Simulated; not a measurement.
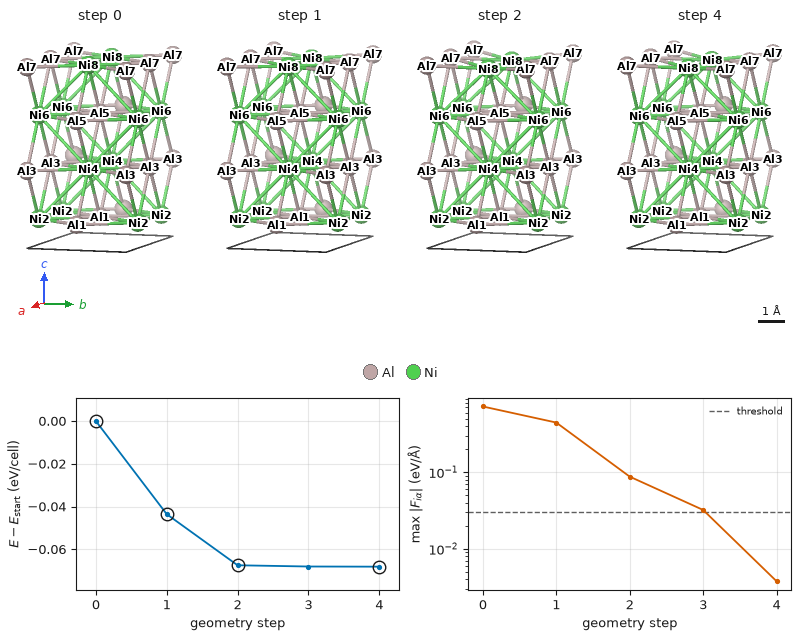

Frames of a constrained relaxation of a slab of composition AlNi (cut from the Pm-3m phase), marked on the history of the run. The picture is a ball-and-stick view of the 2 × 1 repeat of the cell, outlined in the plane, without the vacuum, seen slightly off an axis.

Case: clean slab, lower half held. The slab is the (1 1 0) face of AlNi. 4 atoms are held fixed.

Method: DFT PBEsol, scalar-relativistic, plane waves, PAW. Set-up: plane-wave cutoff 420 eV; k-point mesh 10 × 7 × 1; occupations gaussian; smearing width 0.1 eV; no spin polarisation; dipole correction; atoms relaxed in a fixed cell; force threshold 0.03 eV/Å; at most 70 steps.

What happens along the run?

The largest move is that of Ni8, 0.12 Å along the normal (−c). Largest moves by element: Ni 0.12 Å, Al 0.06 Å. The cell stays as it was. Near-neighbour distances that change, for instance: Al5–Ni8 2.479 → 2.382 Å, Ni6–Al7 2.479 → 2.557 Å, Ni6–Ni8 2.862 → 2.798 Å, Al3–Ni6 2.479 → 2.454 Å. Among the angles between lasting bonds that change: Ni8–Al7–Ni8 180.0° → 171.3°, Ni6–Al7–Ni8 109.5° → 105.0°, Ni6–Al7–Ni8 70.5° → 67.4°. After 4 geometry steps the energy has fallen by 68.1 meV per cell of the calculation. Largest force component left free by the constraints: 0.72 eV/Å at the start, 0.0038 eV/Å at the end. From step 0 to 1: Ni8 moves most (0.06 Å), energy −43.6 meV per cell of the calculation. From step 1 to 2: Ni8 moves most (0.08 Å), energy −23.9 meV per cell of the calculation. From step 2 to 4: Ni8 moves most (0.02 Å), energy −0.7 meV per cell of the calculation.

```json
{"step": "0", "E − E(0), meV/atom": "0.00", "largest force component, eV/Å": "0.7216"}
{"step": "1", "E − E(0), meV/atom": "-5.45", "largest force component, eV/Å": "0.4451"}
{"step": "2", "E − E(0), meV/atom": "-8.43", "largest force component, eV/Å": "0.0877"}
{"step": "3", "E − E(0), meV/atom": "-8.51", "largest force component, eV/Å": "0.0322"}
{"step": "4", "E − E(0), meV/atom": "-8.52", "largest force component, eV/Å": "0.0038"}
```

Cost: a run of the PBEsol relaxation behind this (8 atoms in its input) took 2 min of wall time on 2 threads of Arm Neoverse V1, with a peak memory of 0.62 GiB. Command: `dft run input.yaml --threads 2 --pin off --max-ram 5120MiB --backend cpu --events-out ev --progress --plain --runs-dir out`. The host was shared, so the time is rough. The program was a development build.
